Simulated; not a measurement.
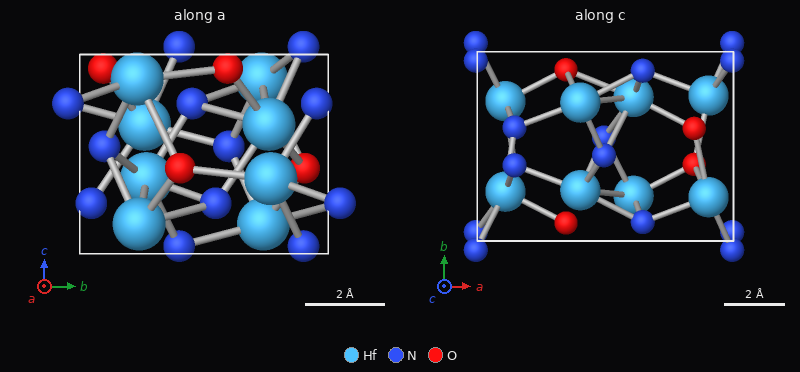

The image is a ball-and-stick drawing of a crystal, viewed along the a axis and along the c axis. One conventional unit cell is framed, with atoms on its boundary repeated.

Hf$_{2}$N$_{2}$O, space group Cc (No. 9), a = 10.33 Å, b = 6.33 Å, c = 6.11 Å, α = 90.00°, β = 123.80°, γ = 90.00°.

Run with DFT r2SCAN, scalar-relativistic, plane waves, PAW and these settings: E_cut = 500 eV, k-points about 0.21 Å⁻¹ apart, Gaussian smearing of 0.05 eV, no spin polarisation.

Question: Does it come out as a metal, or with a gap?

Answer: A semiconductor at this level, with a gap of 1.62 eV on the k-mesh (the true edges may lie between mesh points, so the gap can be somewhat smaller).

Question: How far is the cell from zero pressure?

Answer: The computed pressure is -38.3 GPa (stretched: it would shrink). The stress isn't hydrostatic: its largest component is 49.7 GPa in size.

It goes back to a structure listed in the Materials Project. The cell was then strained or its atoms displaced on purpose. A calculation with the program used it as input.

At this level of theory the run's own cell isn't at rest (stretched, at -38 GPa and forces up to 1.7 eV/Å), so its distances can differ from those at equilibrium, the more so the softer the solid.

Time and hardware: the r2SCAN single point behind this (10 atoms in its input) took 70 s (wall time) on 2 threads of Intel Xeon at 2.7 GHz, with a peak memory of 1.3 GiB. The command was `dft run input.yaml --threads 2 --pin off --max-ram 5120MiB --backend cpu --events-out ev --progress --plain --runs-dir out`. The host was shared with other jobs. The program was a development build.
